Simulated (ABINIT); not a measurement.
**Geometry relaxation of Li$_{3}$ClO (part 4 of 4)**

Continued. System: Li$_{3}$ClO (Pm-3m, 5 atoms in the cell). Method: Kohn-Sham DFT of a periodic cell, LDA, PseudoDojo NC SR LDA v0.4.1 standard, no spin polarisation (ABINIT 10.8.3); cutoff 1142.88 eV, 5×5×5 k-mesh, fermi-dirac of 0.05 eV. The structure derives from a Materials Project entry.

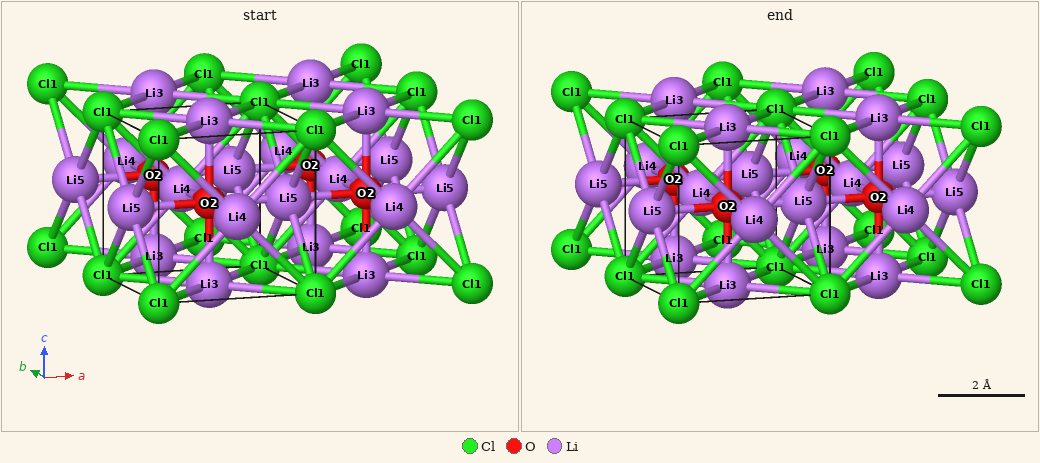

Before (left) and after (right) the relaxation, at one scale (ball-and-stick view of the cell of the calculation, repeated 2 × 2 × 1, seen slightly off an axis). The atoms keep their places relative to the cell (all moves are under 0.005 Å). Cell: a = b = c 3.908 → 3.769 Å (−3.6 %). Volume −10.3 %. Distances before and after: Cl1–Li3 2.764 → 2.665 Å, O2–Li3 1.954 → 1.885 Å. The space group stays Pm-3m (No. 221). The energy falls by 23.2 meV per atom in 4 geometry steps. All forces vanish by symmetry, so only the cell relaxes. (Atoms are counted from 1 in the order of the input.)

This output came from the following input.

Input file:
```
pp_dirpath "./"
pseudos "Cl.upf, O.upf, Li.upf"

acell 3.908337 3.908337 3.908337 Angstrom
rprim
     1.0000000000     0.0000000000     0.0000000000
     0.0000000000     1.0000000000     0.0000000000
     0.0000000000     0.0000000000     1.0000000000
ntypat 3
znucl 17 8 3
natom 5
typat 1 2 3 3 3
chkprim 0
chksymtnons 0
tolsym 1.0e-6
xred
            0.0            0.0            0.0
            1/2            1/2            1/2
            1/2            1/2            0.0
            1/2            0.0            1/2
            0.0            1/2            1/2

ecut 42.0
ecutsm 0.5

kptopt 1
ngkpt 5 5 5
nshiftk 1
shiftk 0.0 0.0 0.0

ixc 7

nband 15
occopt 3
tsmear 0.05 eV

nstep 80
tolvrs 1.0e-12

iomode 3
prteig 0
prtebands 0
prtwf 0
prtden 0

ionmov 2
optcell 2
ntime 50
tolmxf 2.0e-5
dilatmx 1.08
```

Launched with:
```bash
abinit run.abi > log 2>&1
```

Summary:

```tsv
quantity	value
outcome	converged
space group (tolerance 0.01 Å)	Pm-3m (221)
electrons treated	22
free energy	−1483.7703 eV
Fermi energy	4.656 eV
gap on the k-point mesh	5.04 eV
pressure	0.00 GPa
final volume	53.54 Å³
largest force (length of the vector) at the end	under 0.001 eV/Å
final cell	a = 3.769 Å, b = 3.769 Å, c = 3.769 Å, α = 90.00°, β = 90.00°, γ = 90.00°
hardware	1 thread of Intel Xeon (Granite Rapids), 32 GiB of memory available, shared host
wall time	98 s
peak memory	0.1 GiB
```
